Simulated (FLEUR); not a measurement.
# A series of single points on Ta2N

System: Ta2N (P-3m1, 3 atoms in the cell).
Method: Kohn-Sham DFT of a periodic cell, PBE, all-electron, no spin polarisation (FLEUR MaX-R8.1 (patched build s14)).

The 7 runs differ only in the geometry, by an even scaling of the cell at fixed fractional positions. The structure derives from a Materials Project entry.

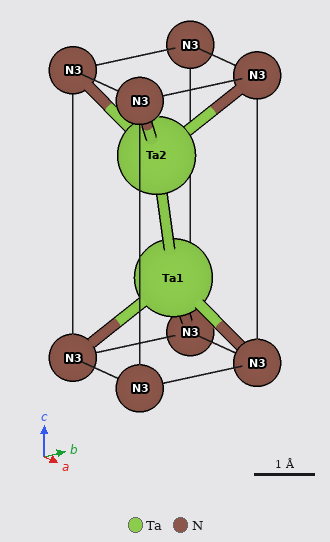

Figure 1. The structure of run 4 (ball-and-stick view of the cell of the calculation, seen slightly off an axis; atoms are numbered from 1 in the order of the input).

## Input of run 4
```
<?xml version="1.0" encoding="UTF-8" standalone="no"?>
<fleurInput fleurInputVersion="0.39">
   <comment>
      Ta2N                                                                                                
   </comment>
   <calculationSetup>
      <cutoffs Kmax="4.93" Gmax="15.3" GmaxXC="15.3" numbands="0"/>
      <scfLoop itmax="60" minDistance="0.00001" maxIterBroyd="15" imix="Anderson" alpha="0.05" precondParam="0.0" spinf="2.0"/>
      <coreElectrons ctail="T" frcor="F" kcrel="0" coretail_lmax="0"/>
      <xcFunctional name="pbe" relativisticCorrections="F"/>
      <magnetism jspins="1"/>
      <soc l_soc="F" theta="0.0" phi="0.0" spav="F"/>
      <expertModes spex="0" secvar="F"/>
      <geometryOptimization l_f="T" forcealpha="1.0" forcemix="BFGS" epsdisp="0.0005" epsforce="0.0002"/>
      <ldaU l_linMix="F" mixParam="0.05" spinf="1.0"/>
   </calculationSetup>
   <cell>
      <bzIntegration valenceElectrons="59.0" mode="hist" fermiSmearingEnergy="0.00183747">
         <kPointListSelection listName="default-1"/>
         <!-- k-points included here -->
         <xi:include xmlns:xi="http://www.w3.org/2001/XInclude" href="kpts.xml"> </xi:include>
      </bzIntegration>
      <!-- symmetry operations included here -->
      <xi:include xmlns:xi="http://www.w3.org/2001/XInclude" href="sym.xml"> </xi:include>
      <bulkLattice scale="1.0">
         <bravaisMatrix>
            <row-1>    5.8824557101498991     0.0000000000000000     0.0000000000000000</row-1>
            <row-2>   -2.9412278550749495     5.0943560815157438     0.0000000000000000</row-2>
            <row-3>    0.0000000000000000     0.0000000000000000     9.2026657603481876</row-3>
         </bravaisMatrix>
      </bulkLattice>
   </cell>
   <atomSpecies>
      <species name="Tantalum (Ta)" element="Ta" atomicNumber="73">
         <mtSphere radius="2.29" gridPoints="781" logIncrement="0.017"/>
         <atomicCutoffs lmax="9" lnonsphr="7"/>
         <electronConfig flipSpins="F">
            <coreConfig>(1s1/2) (2s1/2) (2p1/2) (2p3/2) (3s1/2) (3p1/2) (3p3/2) (4s1/2) (3d3/2) (3d5/2) (4p1/2) (4p3/2) (4d3/2) (4d5/2)</coreConfig>
            <valenceConfig>(5s1/2) (5p1/2) (5p3/2) (6s1/2) (4f5/2) (4f7/2) (5d3/2) (5d5/2)</valenceConfig>
            <stateOccupation state="(5d3/2)" spinUp="0.600000" spinDown="0.600000"/>
            <stateOccupation state="(5d5/2)" spinUp="0.900000" spinDown="0.900000"/>
         </electronConfig>
         <energyParameters s="6" p="6" d="5" f="4"/>
         <lo type="SCLO" l="0" n="5" eDeriv="0"/>
         <lo type="SCLO" l="1" n="5" eDeriv="0"/>
         <lo type="SCLO" l="2" n="5" eDeriv="2"/>
         <lo type="SCLO" l="3" n="4" eDeriv="2"/>
      </species>
      <species name="Nitrogen (N)" element="N" atomicNumber="7">
         <mtSphere radius="1.42" gridPoints="483" logIncrement="0.022"/>
         <atomicCutoffs lmax="8" lnonsphr="6"/>
         <electronConfig flipSpins="F">
            <coreConfig>(1s1/2)</coreConfig>
            <valenceConfig>(2s1/2) (2p1/2) (2p3/2)</valenceConfig>
            <stateOccupation state="(2p1/2)" spinUp="0.500000" spinDown="0.500000"/>
            <stateOccupation state="(2p3/2)" spinUp="1.000000" spinDown="1.000000"/>
         </electronConfig>
         <energyParameters s="2" p="2" d="3" f="4"/>
         <lo type="SCLO" l="0" n="2" eDeriv="2"/>
         <lo type="SCLO" l="1" n="2" eDeriv="2"/>
         <lo type="SCLO" l="2" n="3" eDeriv="2"/>
      </species>
   </atomSpecies>
   <atomGroups>
      <atomGroup species="Tantalum (Ta)">
         <relPos label="                   1">1.000/3.000 -1.000/3.000 .2547110000</relPos>
         <relPos label="                   2">-1.000/3.000 1.000/3.000 -.2547110000</relPos>
         <force calculate="T" relaxXYZ="TTT"/>
      </atomGroup>
      <atomGroup species="Nitrogen (N)">
         <relPos label="                   3">.0000000000 .0000000000 .0000000000</relPos>
         <force calculate="T" relaxXYZ="TTT"/>
      </atomGroup>
   </atomGroups>
   <output dos="F" band="F" slice="F">
      <checks vchk="F" cdinf="F"/>
      <bandDOS minEnergy="-.5*Htr" maxEnergy="0.5*Htr" sigma="0.015" storeEVData="T"/>
      <vacuumDOS vacdos="F" integ="F" star="F" nstars="0" locx1="0.0" locy1="0.0" locx2="0.0" locy2="0.0" nstm="0" tworkf="0.0"/>
      <unfoldingBand unfoldBand="F" supercellX="1" supercellY="1" supercellZ="1"/>
      <plotting iplot="0" polar="F">
         <plot TwoD="T" vec1="  1.0  0.0  0.0" vec2="  0.0  1.0  0.0" vec3="  0.0  0.0  1.0" zero="  0.0  0.0  0.0" file="plot"/>
      </plotting>
      <chargeDensitySlicing numkpt="0" minEigenval="0.0" maxEigenval="0.0" nnne="0" pallst="F"/>
      <specialOutput eonly="F"/>
      <magneticCircularDichroism mcd="F" energyLo="-10.0" energyUp="0.0"/>
   </output>
  <!-- We include the file relax.xml here to enable relaxations (see documentation) -->
  <xi:include xmlns:xi="http://www.w3.org/2001/XInclude" href="relax.xml"> <xi:fallback/> </xi:include>
</fleurInput>
```

Command:
```bash
inpgen -f crystal.txt -profile fastHighL; fleur
```

Lattice vectors (Å) and fractional positions of run 4:
```
   3.112862    0.000000    0.000000
  -1.556431    2.695817    0.000000
   0.000000    0.000000    4.869841
Ta  0.333333  0.666667  0.254711
Ta  0.666667  0.333333  0.745289
N   0.000000  0.000000  0.000000
```

Run 2 has the same physical settings and fractional positions; its lattice vectors (Å) are:
```
   3.070791    0.000000    0.000000
  -1.535395    2.659383    0.000000
   0.000000    0.000000    4.804024
```

## Results, with one run withheld

```tsv
run	volume per atom (Å³)	free energy per atom, from the lowest run given (meV)
1	12.805	41.33
2	13.077	?
3	13.350	3.02
4	13.622	0.00
5	13.895	6.29
6	14.167	21.09
7	14.439	43.36
```

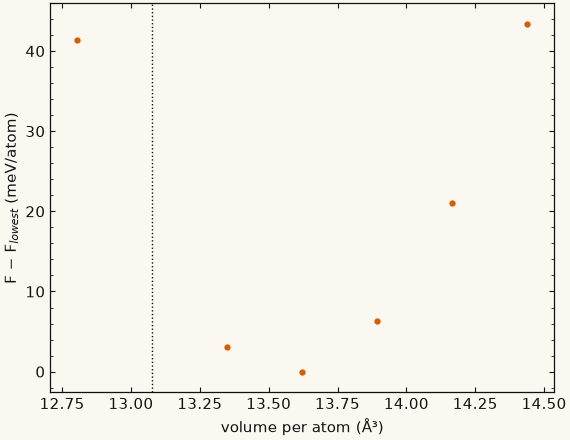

Figure 2. Free energy per atom of the runs given; the dotted line marks run 2.

Fit the runs given and predict run 2.

A cubic polynomial in V^(−2/3) (the Birch–Murnaghan form), fitted to the 6 runs given, misses them by at most 0.04 meV per atom. With x = V^(−2/3) − 0.17470 Å⁻², it reads F = 0.80412 − 1841.2 x + 8.5956e+05 x² + 3.9474e+05 x³ (meV per atom). At run 2 it gives 16.45 meV per atom, and the run itself gives 16.38. The fit has its minimum at 13.570 Å³ per atom, where V d²F/dV² gives 279 GPa. Cell shape and fractional positions are held, so this is the stiffness under even scaling; the relaxed bulk modulus wasn't computed.

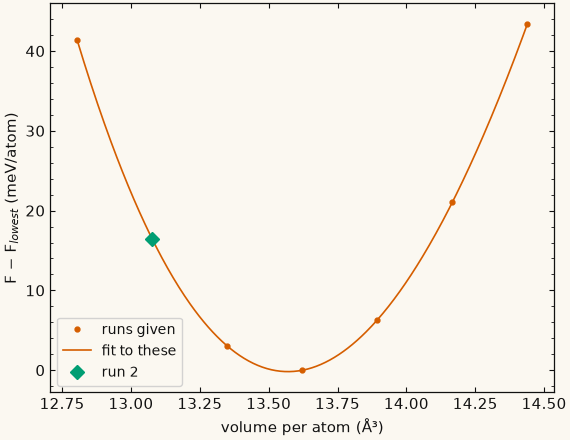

Figure 3. The fit and the withheld run.

## Output (run 2)
```
Welcome to FLEUR        (www.flapw.de)
      MaX-Release 8.1          (www.max-centre.eu)

 ========== k-point set info ==========
 Selected k-point list: default-1
 k-point list type: mesh
 10 x 10 x 6
 Number of k points: 72

 ------------Calculation Setup---------------------------
 Number of OMP-threads    :            1
 Number of basis functions:          632
 Approximate size of matrices (H+S) per k-point:         0.006 GB
 --------------------------------------------------------

 Iteration:     1   Distance:      22.41835450 me/bohr^3

 Iteration:     2   Distance:      18.66728658 me/bohr^3

 Iteration:     3   Distance:       8.05055261 me/bohr^3

 Iteration:     4   Distance:       5.96418783 me/bohr^3

 Iteration:     5   Distance:       1.87250200 me/bohr^3

 Iteration:     6   Distance:       0.94769655 me/bohr^3

 Iteration:     7   Distance:       0.82731046 me/bohr^3

 Iteration:     8   Distance:       0.23988829 me/bohr^3

 Iteration:     9   Distance:       0.06216785 me/bohr^3

 Iteration:    10   Distance:       0.04627096 me/bohr^3

 Iteration:    11   Distance:       0.00785098 me/bohr^3

 Iteration:    12   Distance:       0.00709262 me/bohr^3

 Iteration:    13   Distance:       0.00070535 me/bohr^3

 Iteration:    14   Distance:       0.00022154 me/bohr^3

 Iteration:    15   Distance:       0.00014164 me/bohr^3

 Iteration:    16   Distance:       0.00012677 me/bohr^3

 Iteration:    17   Distance:       0.00008229 me/bohr^3

 Iteration:    18   Distance:       0.00002488 me/bohr^3

 Iteration:    19   Distance:       0.00000846 me/bohr^3

 ********************************************************************
 Run finished successfully
 Stop message:
   all done
 ********************************************************************
```

Notes: Spin–orbit coupling is left out, which matters for Ta. The cell holds an odd number of electrons but the run has no spin polarisation.

Wall times with 3 atoms in the input: PBE equation of state (6 runs), 88 s to 1.9 min each; PBE single point, 2.7 min. They ran on one thread of Intel Xeon 6975P-C (Granite Rapids). This isn't a like-for-like benchmark. The hosts were shared, so the times are rough.
